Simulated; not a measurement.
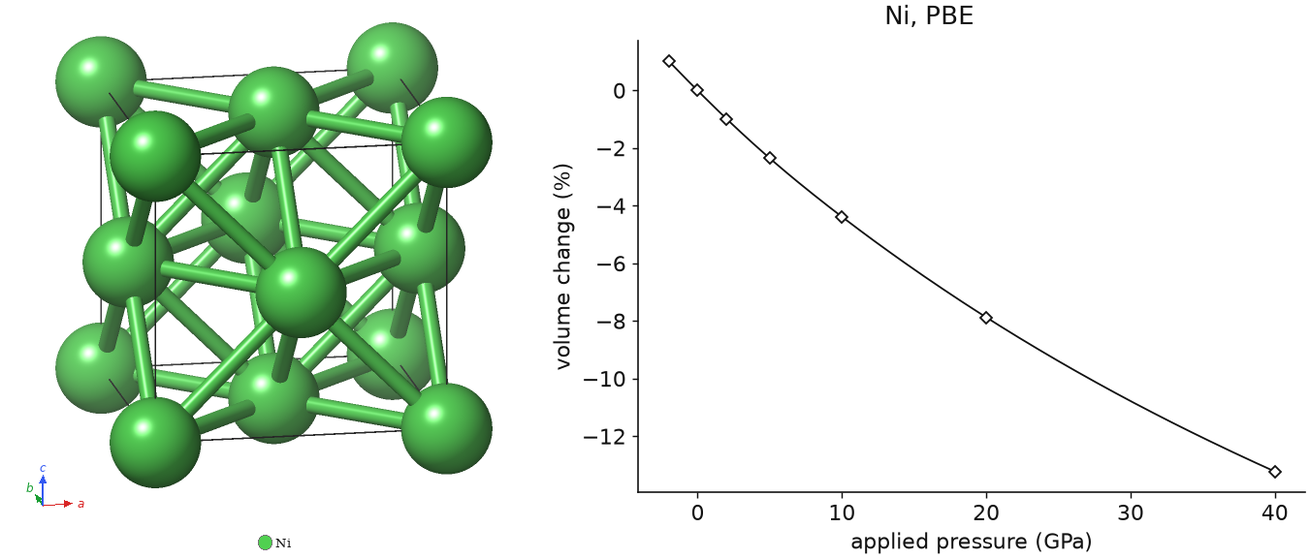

The picture above shows the volume change against applied pressure for Ni, space group Fm-3m (No. 225). The conventional cell is drawn beside the plot.

Structure:
```yaml
crystal:
  lattice:
    - [0.00000, 1.75930, 1.75930]
    - [1.75930, 0.00000, 1.75930]
    - [1.75930, 1.75930, 0.00000]
  atoms:
    - { symbol: Ni, position: [0.00000, 0.00000, 0.00000] }
```

Calculation: volume, enthalpy and cell of a crystal along a series of hydrostatic pressures at zero temperature, keeping its symmetry; changes are against the given cell; the k mesh follows the cell and the gap; plane waves with PAW datasets, Γ-centred k mesh; energies extrapolated to zero smearing. Level: PBE, collinear spin. The state reached is ferromagnetic.

- wave cutoff: 420 eV
- occupations: Gaussian
- k mesh at zero pressure: 20×20×20
- smearing width at zero pressure: 0.1 eV

From this curve and the settings, what does the calculation give for the change of a, cell moment and enthalpy change at the same points?

The change of a falls from 0.34 % at applied pressure −2 GPa to −4.62 % at 40 GPa. The cell moment falls from 0.64 μB at applied pressure −2 GPa to 0.61 μB at 40 GPa. The enthalpy change rises from −0.14 eV/atom at applied pressure −2 GPa to 2.52 eV/atom at 40 GPa.

```tsv
applied pressure (GPa)	change of a (%)	cell moment (μB)	enthalpy change (eV/atom)
-2	0.34	0.64	-0.14
0	0.00	0.64	0.00
2	-0.33	0.64	0.14
5	-0.79	0.63	0.34
10	-1.48	0.63	0.66
20	-2.69	0.63	1.30
40	-4.62	0.61	2.52
```

Run times: 7 timed runs behind this needed 21 to 42 s of wall time each (median 27 s), on one thread of Arm Neoverse V2 or Intel Xeon Platinum 8375C (Ice Lake). Of these: PBE cell relaxation, 42 s. Launch command: `dft run input.yaml --threads 1 --pin off --max-ram 2560MiB --backend cpu --events-out ev --progress --plain --runs-dir out`. The hosts were shared with other jobs. The program was a development build.
